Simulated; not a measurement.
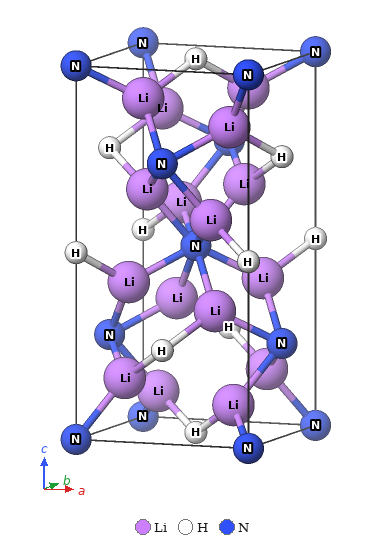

We look at a ball-and-stick model of the crystal slightly off an axis. Lines trace the edges of the conventional unit cell.

Bonds shown: H–Li up to 2.17 Å, Li–N up to 2.52 Å (cut-off distances).

The composition is Li4HN.

### What does the coordination shell of N look like?

Eight Li.

### What is the coordination of Li?

Two N and one H in a distorted trigonal planar arrangement.

### In how many dimensions do the bonds extend?

The bonds build a three-dimensional framework.

The initial geometry was a measured structure from the Crystallography Open Database. The picture shows the end point of a geometry optimisation with the program, DFT PBEsol, scalar-relativistic, plane waves, PAW.

Cost: the PBEsol cell relaxation behind this (12 atoms in its input) needed 14 s (wall time) on 4 threads of Arm Neoverse V2, with a peak memory of 0.58 GiB. The host was shared, and the program was a development build.
